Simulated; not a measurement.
Te₄O₉ (space group R-3, No. 148): the end point of a relaxation with DFT PBE, scalar-relativistic, plane waves, PAW.

```cif
data_structure
_symmetry_space_group_name_H-M 'R-3:H'
_symmetry_Int_Tables_number 148
_cell_length_a 9.5092
_cell_length_b 9.5092
_cell_length_c 15.6067
_cell_angle_alpha 90.000
_cell_angle_beta 90.000
_cell_angle_gamma 120.000
_cell_volume 1222.17
loop_
_atom_site_label
_atom_site_type_symbol
_atom_site_symmetry_multiplicity
_atom_site_Wyckoff_symbol
_atom_site_fract_x
_atom_site_fract_y
_atom_site_fract_z
_atom_site_occupancy
Te1 Te 6 c 0.33333 0.66667 0.85143 1
Te2 Te 18 f 0.04575 0.64521 0.24023 1
O1 O 18 f 0.85454 0.82117 0.10582 1
O2 O 18 f 0.50806 0.68698 0.40956 1
O3 O 18 f 0.55974 0.63456 0.21105 1
```

Bonds are taken as O–Te below 2.4 Å; no other contact counts. Simplification: prune 0- and 1-connected atoms, fold 2-connected ones into links.

Derive the underlying net.

The result is a binodal (4,6)-connected, two-periodic (layers) net: Te(18f) is a 4-connected node; Te(6c) is a 6-connected node, in the ratio 3:1. O becomes part of the edges. The layers lie parallel to (001).

```tsv
node	links	point symbol	coordination sequence
Te(18f)	4	3²·4·5²·6	4 11 15 22 27 31 38 43 47 54
Te(6c)	6	3³·4³·5⁶·6³	6 9 18 21 24 36 36 39 54 51
```

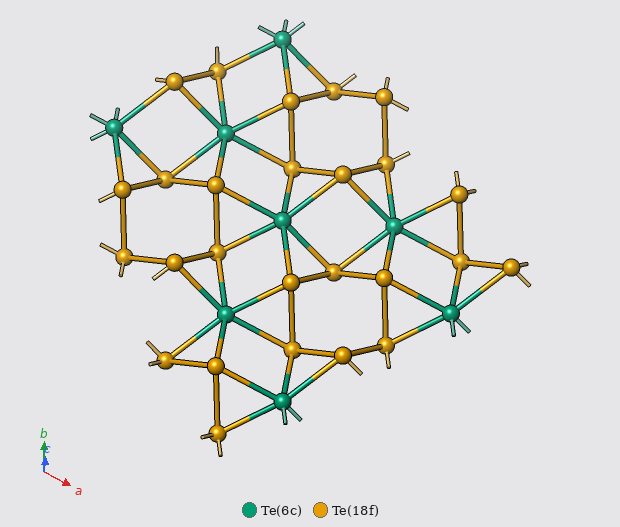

Nodes are coloured by topological kind. One layer is drawn. Short stubs are edges that leave the cut-out.

The PBE cell relaxation behind this (26 atoms in its input) needed 1.9 min of wall time on 4 threads of AMD EPYC 9B45 (Zen 5), with a peak memory of 2.5 GiB. Command: `dft run input.yaml --threads 4 --pin off --max-ram 10240MiB --backend cpu --events-out ev --progress --plain --runs-dir out`. The host was shared, and the program was a development build.
